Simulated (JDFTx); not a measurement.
**Geometry relaxation of BN (part 3 of 3)**

BN (P6₃/mmc, 4 atoms in the cell); Kohn-Sham DFT of a periodic cell, LDA, PseudoDojo-SR-LDA-0.4.1-standard, no spin polarisation (JDFTx 1.7.0 (patched build)); cutoff 1142.88 eV, 12×12×4 k-mesh, fermi-dirac of 0.05 eV. The structure derives from an entry of the Crystallography Open Database.

Geometry of the input (Å; fractional positions):
```
2.4982  0.0000  0.0000
-1.2491  2.1635  0.0000
0.0000  0.0000  6.6357
N  0.6667  0.3333  0.2500
N  0.3333  0.6667  0.7500
B  0.6667  0.3333  0.7500
B  0.3333  0.6667  0.2500
```

**Output, continued**
```
# Ionic positions in cartesian coordinates:
ion N   2.349895257865051   1.356712659710777   3.072432512369228 1
ion N  -0.000000000000000   2.713425319421554   9.217297537107688 1
ion B   2.349895257865051   1.356712659710777   9.217297537107688 1
ion B  -0.000000000000000   2.713425319421554   3.072432512369228 1

# Forces in Cartesian coordinates:
force N   0.000000000000000   0.000000000000000  -0.000000000000000 1
force N   0.000000000000000   0.000000000000000  -0.000000000000000 1
force B  -0.000000000000000  -0.000000000000000   0.000000000000000 1
force B  -0.000000000000000   0.000000000000000  -0.000000000000000 1

# Energy components:
   Eewald =      -18.7938363881541370
       EH =        7.8784330710841575
     Eloc =      -23.8292217233290664
      Enl =       -2.3576233508756013
      Exc =       -8.6366574543427870
 Exc_core =        0.9076679661694528
       KE =       18.8960406041348499
-------------------------------------
     Etot =      -25.9351972753131257
       TS =        0.0000000000000002
-------------------------------------
        F =      -25.9351972753131257

LatticeMinimize: Iter:   8  F: -25.935197275313126  |grad|_K:  1.689e-03  alpha:  1.000e+00  linmin:  9.762e-01

#--- Lowdin population analysis ---
# oxidation-state N -0.372 -0.372
# oxidation-state B +0.424 +0.424

-------- Electronic minimization -----------
Will mix electronic density at each iteration.
	FillingsUpdate:  mu: +0.233497956  nElectrons: 16.000000
	FillingsUpdate:  mu: +0.233232803  nElectrons: 16.000000
SCF: Cycle:  0   F: -25.935203318762117   dF: -1.477e-06   |Residual|: 2.502e-04   |deigs|: 8.865e-06
	FillingsUpdate:  mu: +0.233190807  nElectrons: 16.000000
SCF: Cycle:  1   F: -25.935203444393810   dF: -1.256e-07   |Residual|: 8.864e-05   |deigs|: 3.295e-05
	FillingsUpdate:  mu: +0.233178684  nElectrons: 16.000000
[... 3 further cycles ...]
SCF: Cycle:  5   F: -25.935203474571331   dF: -7.317e-10   |Residual|: 3.485e-06   |deigs|: 7.252e-06
	FillingsUpdate:  mu: +0.233175980  nElectrons: 16.000000
SCF: Cycle:  6   F: -25.935203474851896   dF: -2.806e-10   |Residual|: 1.269e-06   |deigs|: 8.020e-06
SCF: Converged (|Delta E|<1.000000e-09 for 2 iters).

Setting wave functions to eigenvectors of Hamiltonian
# Lattice vectors:
R =
[      4.70316     -2.35158            0  ]
[            0      4.07306            0  ]
[            0            0      12.2862  ]
unit cell volume = 235.357

# Strain tensor in Cartesian coordinates:
[  -0.00377616            0            0  ]
[            0  -0.00377616            0  ]
[            0            0   -0.0202126  ]

# Stress tensor in Cartesian coordinates [Eh/a0^3]:
[ -4.00671e-06            0            0  ]
[            0 -4.00671e-06            0  ]
[            0            0  2.90831e-06  ]

# Ionic positions in cartesian coordinates:
ion N   2.351581086784162   1.357685973491066   3.071549033970342 1
ion N   0.000000000000000   2.715371946982132   9.214647101911030 1
ion B   2.351581086784162   1.357685973491066   9.214647101911030 1
ion B   0.000000000000000   2.715371946982132   3.071549033970342 1

# Forces in Cartesian coordinates:
force N  -0.000000000000000   0.000000000000000  -0.000000000000000 1
force N   0.000000000000000   0.000000000000000  -0.000000000000000 1
force B   0.000000000000000   0.000000000000000  -0.000000000000000 1
force B  -0.000000000000000  -0.000000000000000   0.000000000000000 1

# Energy components:
   Eewald =      -18.8019441824328695
       EH =        7.8669783981030452
     Eloc =      -23.8034950008762536
      Enl =       -2.3556428497968467
      Exc =       -8.6337978305738527
 Exc_core =        0.9076679546764116
       KE =       18.8850300360484695
-------------------------------------
     Etot =      -25.9352034748518960
       TS =        0.0000000000000002
-------------------------------------
        F =      -25.9352034748518960

LatticeMinimize: Iter:   9  F: -25.935203474851896  |grad|_K:  2.405e-04  alpha:  1.000e+00  linmin: -9.805e-01

#--- Lowdin population analysis ---
# oxidation-state N -0.372 -0.372
# oxidation-state B +0.424 +0.424

-------- Electronic minimization -----------
Will mix electronic density at each iteration.
	FillingsUpdate:  mu: +0.233175980  nElectrons: 16.000000
	FillingsUpdate:  mu: +0.233260923  nElectrons: 16.000000
SCF: Cycle:  0   F: -25.935203728838676   dF: -7.710e-08   |Residual|: 9.611e-05   |deigs|: 6.935e-06
	FillingsUpdate:  mu: +0.233242857  nElectrons: 16.000000
SCF: Cycle:  1   F: -25.935203743726657   dF: -1.489e-08   |Residual|: 3.577e-05   |deigs|: 1.598e-05
	FillingsUpdate:  mu: +0.233238604  nElectrons: 16.000000
SCF: Cycle:  2   F: -25.935203745300758   dF: -1.574e-09   |Residual|: 1.764e-05   |deigs|: 8.442e-06
	FillingsUpdate:  mu: +0.233238035  nElectrons: 16.000000
SCF: Cycle:  3   F: -25.935203745662058   dF: -3.613e-10   |Residual|: 2.906e-06   |deigs|: 6.852e-06
	FillingsUpdate:  mu: +0.233237457  nElectrons: 16.000000
SCF: Cycle:  4   F: -25.935203745722983   dF: -6.093e-11   |Residual|: 1.855e-06   |deigs|: 5.640e-06
SCF: Converged (|Delta E|<1.000000e-09 for 2 iters).

Setting wave functions to eigenvectors of Hamiltonian
# Lattice vectors:
R =
[      4.70358     -2.35179            0  ]
[            0      4.07342            0  ]
[            0            0      12.2829  ]
unit cell volume = 235.337

# Strain tensor in Cartesian coordinates:
[  -0.00368692            0            0  ]
[            0  -0.00368692            0  ]
[            0            0    -0.020473  ]

# Stress tensor in Cartesian coordinates [Eh/a0^3]:
[ -5.89197e-07            0            0  ]
[            0 -5.89197e-07            0  ]
[            0            0   2.6717e-06  ]

# Ionic positions in cartesian coordinates:
ion N   2.351791735649409   1.357807591670125   3.070732706282047 1
ion N   0.000000000000000   2.715615183340250   9.212198118846144 1
ion B   2.351791735649409   1.357807591670125   9.212198118846144 1
ion B   0.000000000000000   2.715615183340250   3.070732706282047 1

# Forces in Cartesian coordinates:
force N  -0.000000000000000  -0.000000000000000   0.000000000000000 1
force N  -0.000000000000000  -0.000000000000000   0.000000000000000 1
force B   0.000000000000000  -0.000000000000000  -0.000000000000000 1
force B  -0.000000000000000  -0.000000000000000  -0.000000000000000 1

# Energy components:
   Eewald =      -18.8078874136473786
       EH =        7.8621085431465412
     Eloc =      -23.7919315114726757
      Enl =       -2.3553948374318736
      Exc =       -8.6334720457890448
 Exc_core =        0.9076679533774267
       KE =       18.8837055660940258
-------------------------------------
     Etot =      -25.9352037457229834
       TS =        0.0000000000000002
-------------------------------------
        F =      -25.9352037457229834

LatticeMinimize: Iter:  10  F: -25.935203745722983  |grad|_K:  1.057e-04  alpha:  1.000e+00  linmin: -9.899e-01

#--- Lowdin population analysis ---
# oxidation-state N -0.372 -0.372
# oxidation-state B +0.424 +0.424

-------- Electronic minimization -----------
Will mix electronic density at each iteration.
	FillingsUpdate:  mu: +0.233237457  nElectrons: 16.000000
	FillingsUpdate:  mu: +0.233361053  nElectrons: 16.000000
SCF: Cycle:  0   F: -25.935203889867928   dF: -5.536e-08   |Residual|: 8.065e-05   |deigs|: 4.673e-06
	FillingsUpdate:  mu: +0.233346065  nElectrons: 16.000000
SCF: Cycle:  1   F: -25.935203900598026   dF: -1.073e-08   |Residual|: 3.224e-05   |deigs|: 1.322e-05
	FillingsUpdate:  mu: +0.233342713  nElectrons: 16.000000
SCF: Cycle:  2   F: -25.935203901615370   dF: -1.017e-09   |Residual|: 1.582e-05   |deigs|: 6.718e-06
	FillingsUpdate:  mu: +0.233342451  nElectrons: 16.000000
SCF: Cycle:  3   F: -25.935203901835777   dF: -2.204e-10   |Residual|: 2.661e-06   |deigs|: 5.764e-06
	FillingsUpdate:  mu: +0.233341760  nElectrons: 16.000000
SCF: Cycle:  4   F: -25.935203901865751   dF: -2.997e-11   |Residual|: 1.842e-06   |deigs|: 4.958e-06
SCF: Converged (|Delta E|<1.000000e-09 for 2 iters).

Setting wave functions to eigenvectors of Hamiltonian
# Lattice vectors:
R =
[      4.70365     -2.35183            0  ]
[            0      4.07348            0  ]
[            0            0      12.2798  ]
unit cell volume = 235.284

# Strain tensor in Cartesian coordinates:
[  -0.00367255            0            0  ]
[            0  -0.00367255            0  ]
[            0            0   -0.0207238  ]

# Stress tensor in Cartesian coordinates [Eh/a0^3]:
[ -4.41433e-08            0            0  ]
[            0 -4.41433e-08            0  ]
[            0            0  2.43949e-06  ]

# Ionic positions in cartesian coordinates:
ion N   2.351825653238939   1.357827173999571   3.069946469098802 1
ion N   0.000000000000000   2.715654347999142   9.209839407296409 1
ion B   2.351825653238939   1.357827173999571   9.209839407296409 1
ion B   0.000000000000000   2.715654347999142   3.069946469098802 1

# Forces in Cartesian coordinates:
force N  -0.000000000000000  -0.000000000000000   0.000000000000000 1
force N   0.000000000000000   0.000000000000000  -0.000000000000000 1
force B   0.000000000000000  -0.000000000000000   0.000000000000000 1
force B   0.000000000000000   0.000000000000000   0.000000000000000 1

# Energy components:
   Eewald =      -18.8134197739883753
       EH =        7.8581319160561796
     Eloc =      -23.7823193577042780
      Enl =       -2.3553577434910142
      Exc =       -8.6334482223653346
 Exc_core =        0.9076679532904706
       KE =       18.8835413263365943
-------------------------------------
     Etot =      -25.9352039018657514
       TS =        0.0000000000000002
-------------------------------------
        F =      -25.9352039018657514

LatticeMinimize: Iter:  11  F: -25.935203901865751  |grad|_K:  9.213e-05  alpha:  1.000e+00  linmin: -9.985e-01
LatticeMinimize: Converged (|Delta F|<1.000000e-06 for 2 iters).

#--- Lowdin population analysis ---
# oxidation-state N -0.372 -0.372
# oxidation-state B +0.424 +0.424

Dumping 'run.eigStats' ...
	eMin: -0.475014 at state 0 ( [ +0.000000 +0.000000 +0.000000 ] spin 0 )
	HOMO: +0.176445 at state 51 ( [ +0.250000 +0.333333 +0.000000 ] spin 0 )
	mu  : +0.233342
	LUMO: +0.327050 at state 18 ( [ +0.000000 +0.500000 +0.000000 ] spin 0 )
	eMax: +0.743100 at state 9 ( [ +0.000000 +0.250000 +0.000000 ] spin 0 )
	HOMO-LUMO gap: +0.150604
	Optical gap  : +0.165883 at state 18 ( [ +0.000000 +0.500000 +0.000000 ] spin 0 )
Done!
```

**Trajectory as extended XYZ (Å, eV, eV/Å), 12 frames, from step=0 to step=11**
```
4
Lattice="2.4982 0.0000 0.0000 -1.2491 2.1635 0.0000 0.0000 0.0000 6.6357" Properties=species:S:1:pos:R:3:forces:R:3 step=0 energy=-705.72788
N     1.2491    0.7212    1.6589    0.0000   0.0000   0.0000
N     0.0000    1.4424    4.9768    0.0000   0.0000   0.0000
B     1.2491    0.7212    4.9768    0.0000   0.0000   0.0000
B     0.0000    1.4424    1.6589    0.0000   0.0000   0.0000
4
Lattice="2.4961 0.0000 0.0000 -1.2480 2.1617 0.0000 0.0000 0.0000 6.6349" Properties=species:S:1:pos:R:3:forces:R:3 step=1 energy=-705.72928
N     1.2480    0.7206    1.6587    0.0000   0.0000   0.0000
N     0.0000    1.4411    4.9761    0.0000   0.0000   0.0000
B     1.2480    0.7206    4.9761    0.0000   0.0000   0.0000
B     0.0000    1.4411    1.6587    0.0000   0.0000   0.0000
4
Lattice="2.4891 0.0000 0.0000 -1.2445 2.1556 0.0000 0.0000 0.0000 6.6312" Properties=species:S:1:pos:R:3:forces:R:3 step=2 energy=-705.73136
N     1.2445    0.7185    1.6578    0.0000   0.0000   0.0000
N     0.0000    1.4371    4.9734    0.0000   0.0000   0.0000
B     1.2445    0.7185    4.9734    0.0000   0.0000   0.0000
B     0.0000    1.4371    1.6578    0.0000   0.0000   0.0000
4
Lattice="2.4884 0.0000 0.0000 -1.2442 2.1550 0.0000 0.0000 0.0000 6.6071" Properties=species:S:1:pos:R:3:forces:R:3 step=3 energy=-705.73178
N     1.2442    0.7183    1.6518    0.0000   0.0000   0.0000
N     0.0000    1.4367    4.9553    0.0000   0.0000   0.0000
B     1.2442    0.7183    4.9553    0.0000   0.0000   0.0000
B     0.0000    1.4367    1.6518    0.0000   0.0000   0.0000
4
Lattice="2.4899 0.0000 0.0000 -1.2449 2.1563 0.0000 0.0000 0.0000 6.5974" Properties=species:S:1:pos:R:3:forces:R:3 step=4 energy=-705.73192
N     1.2449    0.7188    1.6494    0.0000   0.0000   0.0000
N     0.0000    1.4375    4.9481    0.0000   0.0000   0.0000
B     1.2449    0.7188    4.9481    0.0000   0.0000   0.0000
B     0.0000    1.4375    1.6494    0.0000   0.0000   0.0000
4
Lattice="2.4890 0.0000 0.0000 -1.2445 2.1555 0.0000 0.0000 0.0000 6.5923" Properties=species:S:1:pos:R:3:forces:R:3 step=5 energy=-705.73202
N     1.2445    0.7185    1.6481    0.0000   0.0000   0.0000
N     0.0000    1.4370    4.9442    0.0000   0.0000   0.0000
B     1.2445    0.7185    4.9442    0.0000   0.0000   0.0000
B     0.0000    1.4370    1.6481    0.0000   0.0000   0.0000
4
Lattice="2.4890 0.0000 0.0000 -1.2445 2.1555 0.0000 0.0000 0.0000 6.5772" Properties=species:S:1:pos:R:3:forces:R:3 step=6 energy=-705.73223
N     1.2445    0.7185    1.6443    0.0000   0.0000   0.0000
N     0.0000    1.4370    4.9329    0.0000   0.0000   0.0000
B     1.2445    0.7185    4.9329    0.0000   0.0000   0.0000
B     0.0000    1.4370    1.6443    0.0000   0.0000   0.0000
4
Lattice="2.4917 0.0000 0.0000 -1.2458 2.1579 0.0000 0.0000 0.0000 6.5060" Properties=species:S:1:pos:R:3:forces:R:3 step=7 energy=-705.73255
N     1.2458    0.7193    1.6265    0.0000   0.0000   0.0000
N     0.0000    1.4386    4.8795    0.0000   0.0000   0.0000
B     1.2458    0.7193    4.8795    0.0000   0.0000   0.0000
B     0.0000    1.4386    1.6265    0.0000   0.0000   0.0000
4
Lattice="2.4870 0.0000 0.0000 -1.2435 2.1538 0.0000 0.0000 0.0000 6.5034" Properties=species:S:1:pos:R:3:forces:R:3 step=8 energy=-705.73267
N     1.2435    0.7179    1.6259    0.0000   0.0000   0.0000
N     0.0000    1.4359    4.8776    0.0000   0.0000   0.0000
B     1.2435    0.7179    4.8776    0.0000   0.0000   0.0000
B     0.0000    1.4359    1.6259    0.0000   0.0000   0.0000
4
Lattice="2.4888 0.0000 0.0000 -1.2444 2.1554 0.0000 0.0000 0.0000 6.5016" Properties=species:S:1:pos:R:3:forces:R:3 step=9 energy=-705.73284
N     1.2444    0.7185    1.6254    0.0000   0.0000   0.0000
N     0.0000    1.4369    4.8762    0.0000   0.0000   0.0000
B     1.2444    0.7185    4.8762    0.0000   0.0000   0.0000
B     0.0000    1.4369    1.6254    0.0000   0.0000   0.0000
4
Lattice="2.4890 0.0000 0.0000 -1.2445 2.1556 0.0000 0.0000 0.0000 6.4998" Properties=species:S:1:pos:R:3:forces:R:3 step=10 energy=-705.73285
N     1.2445    0.7185    1.6250    0.0000   0.0000   0.0000
N     0.0000    1.4370    4.8749    0.0000   0.0000   0.0000
B     1.2445    0.7185    4.8749    0.0000   0.0000   0.0000
B     0.0000    1.4370    1.6250    0.0000   0.0000   0.0000
4
Lattice="2.4891 0.0000 0.0000 -1.2445 2.1556 0.0000 0.0000 0.0000 6.4982" Properties=species:S:1:pos:R:3:forces:R:3 step=11 energy=-705.73285
N     1.2445    0.7185    1.6245    0.0000   0.0000   0.0000
N     0.0000    1.4371    4.8736    0.0000   0.0000   0.0000
B     1.2445    0.7185    4.8736    0.0000   0.0000   0.0000
B     0.0000    1.4371    1.6245    0.0000   0.0000   0.0000
```

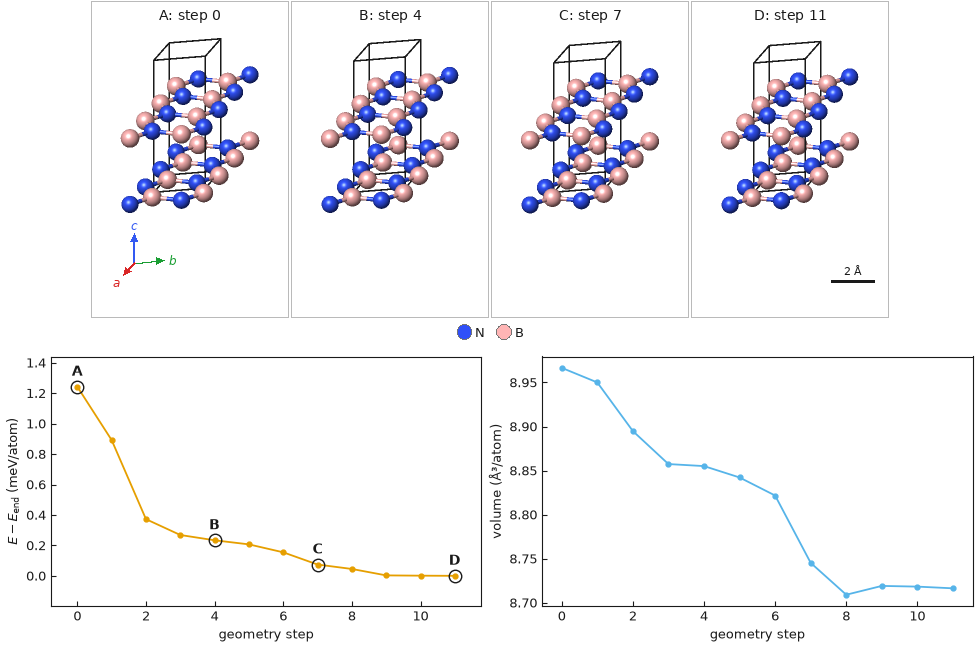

**Figure 1.** Frames of the relaxation (ball-and-stick view of the cell of the calculation, repeated 4 × 2 × 1, seen at an oblique angle) above the curves, on which the letters mark them (steps are counted from 0).

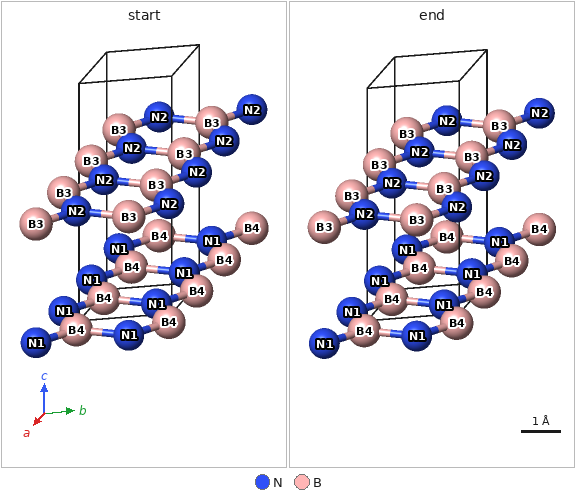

**Figure 2.** Before (left) and after (right) the relaxation, at one scale (ball-and-stick view of the cell of the calculation, repeated 4 × 2 × 1, seen at an oblique angle). The atoms keep their places relative to the cell (all moves are under 0.005 Å). The volume changes by −2.8 %, with a = b 2.498 → 2.489 Å (−0.4 %), c 6.636 → 6.498 Å (−2.1 %). Among the contacts that change: N1–B4 1.442 → 1.437 Å. The space group stays P6_3/mmc (No. 194). The energy falls by 1.2 meV per atom in 11 geometry steps. All forces vanish by symmetry, so only the cell relaxes. (Atoms are counted from 1 in the order of the input.)

**Key numbers**

- outcome: converged
- space group (tolerance 0.01 Å): P6₃/mmc (194)
- electrons treated: 16
- free energy: −705.7329 eV
- gap on the k-point mesh: 4.10 eV
- pressure: −0.02 GPa
- final volume: 34.87 Å³
- largest force (length of the vector) at the end: under 0.001 eV/Å
- final cell: a = 2.489 Å, b = 2.489 Å, c = 6.498 Å, α = 90.00°, β = 90.00°, γ = 120.00°

Hardware: one thread of Intel Xeon 6975P-C (Granite Rapids). The host was shared with other jobs.
